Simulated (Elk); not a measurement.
## Energy of Si along an even scaling of the cell

System: Si (I4₁/amd, 2 atoms in the cell).
Method: Kohn-Sham DFT of a periodic cell, PBEsol, APW+lo converged, no spin polarisation (Elk 11.2.3 (patched build)).

The 7 runs differ only in the geometry, by an even scaling of the cell at fixed fractional positions. The structure derives from a Materials Project entry.

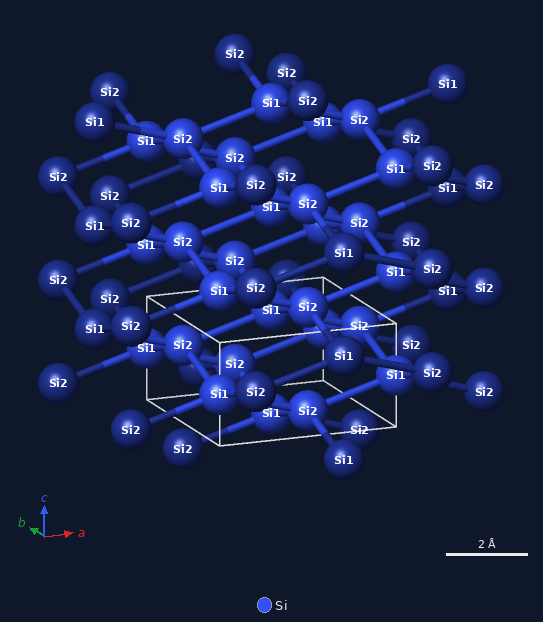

Figure 1. The structure of run 4 (ball-and-stick view of the cell 2 times as large as that of the calculation, set on its symmetry axes, repeated 1 × 1 × 3, seen slightly off an axis; neighbours outside the cell are drawn fainter; atoms are numbered from 1 in the order of the input). An atom can appear more than once, as a periodic image.

### Input of run 4
```
tasks
  0

xctype
  22

rgkmax
  10.0

gmaxvr
  20.0

lmaxapw
  10

lmaxo
  10

nrmtscf
  1.5

nxlo
  2

lorbcnd
  .true.

nempty
  8

epspot
  1e-06

epsengy
  1e-05

maxscl
  120

stype
  3

swidth
  0.001837466

tforce
  .true.

sppath
  './'

avec
  -4.48124419503 4.48124419503 2.51194753385
  4.48124419503 -4.48124419503 2.51194753385
  4.48124419503 4.48124419503 -2.51194753385

atoms
  1
  'Si.in'
  2
  0.5000000000 0.5000000000 0.0000000000   0.000 0.000 0.000
  0.2500000000 0.7500000000 0.5000000000   0.000 0.000 0.000

ngridk
  11 11 11
```

Command:
```bash
OMP_NUM_THREADS=2 elk
```

Run 3 has the same physical settings and fractional positions; its lattice vectors (Å) are:
```
  -2.355457    2.355457    1.320344
   2.355457   -2.355457    1.320344
   2.355457    2.355457   -1.320344
```

### Results, with one run withheld

| run | volume per atom (Å³) | free energy per atom, from the lowest run given (meV) |
| --- | --- | --- |
| 1 | 14.053 | 26.45 |
| 2 | 14.352 | 12.30 |
| 3 | 14.651 | ? |
| 4 | 14.950 | 0.00 |
| 5 | 15.249 | 0.77 |
| 6 | 15.548 | 5.51 |
| 7 | 15.847 | 13.79 |

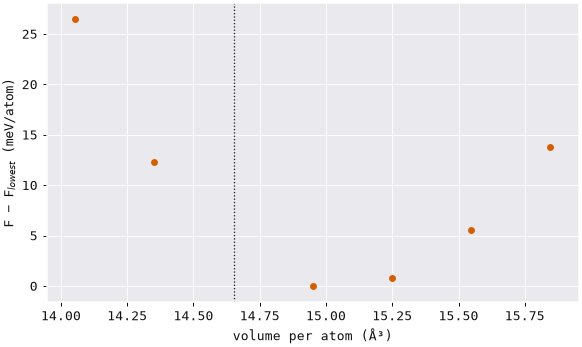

Figure 2. Free energy per atom of the runs given; the dotted line marks run 3.

Estimate the energy of run 3 from the others.

A cubic polynomial in V^(−2/3) (the Birch–Murnaghan form), fitted to the 6 runs given, misses them by at most 0.01 meV per atom. With x = V^(−2/3) − 0.16458 Å⁻², it reads F = −0.10106 + 441.74 x + 4.5349e+05 x² + 7.7158e+05 x³ (meV per atom). At run 3 it gives 3.67 meV per atom, and the run itself gives 3.67. The fit has its minimum at 15.044 Å³ per atom, where V d²F/dV² gives 115 GPa. Cell shape and fractional positions are held, so this is the stiffness under even scaling; the relaxed bulk modulus wasn't computed.

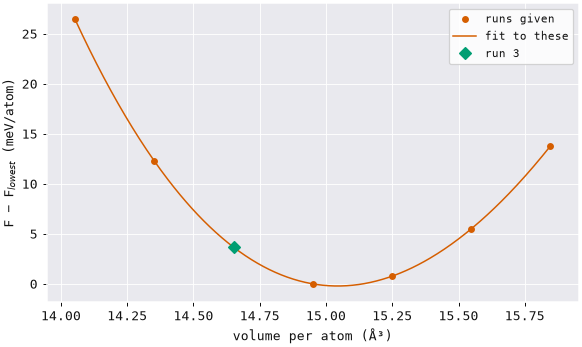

Figure 3. The fit and the withheld run.

### End of the output (run 3)
```
[...]

Charges :
 core                        :    20.00000000
 valence                     :    8.000000000
 interstitial                :    3.576973395
 muffin-tins (core leakage)
  species : 1 (Si)
   atom 1                    :    12.21151330     (  0.1505678519E-02)
   atom 2                    :    12.21151330     (  0.1505678519E-02)
 total in muffin-tins        :    24.42302661
 total calculated charge     :    27.99698842
 total charge                :    28.00000000
 error                       :   0.3011582113E-02

┌──────────────────────────────┐
│ Self-consistent loop stopped │
└──────────────────────────────┘

Warning : core states of species 1 leak from the muffin-tin :   0.1505678519E-02

Wrote STATE.OUT

Warning : forces can be off the total's slope at a low rgkmax or by a GGA

Forces :
 species :    1 (Si)
  atom :    1
   Hellmann-Feynman          :     0.00000000   -0.00000000   -0.00000000
   IBS                       :    -0.00000000    0.00000000    0.00000000
   total force               :    -0.00000000   -0.00000000   -0.00000000
   total magnitude           :     0.00000000
  atom :    2
   Hellmann-Feynman          :     0.00000000    0.00000000    0.00000000
   IBS                       :    -0.00000000    0.00000000    0.00000000
   total force               :     0.00000000    0.00000000    0.00000000
   total magnitude           :     0.00000000
```

Warnings of the run: core states of species 1 leak from the muffin-tin; forces can be off the total's slope: 2 to 8 per cent in diamond at rgkmax 7 and under, 4e-4 Ha/bohr in iron by PBE: check them with a larger rgkmax.

Cost: 7 timed runs behind this (PBEsol equation of state; inputs of 2 atoms) needed 1.8 to 2.1 min of wall time each (median 1.8 min), on 2 threads of Arm Neoverse V2. The hosts were shared, so the times are rough.
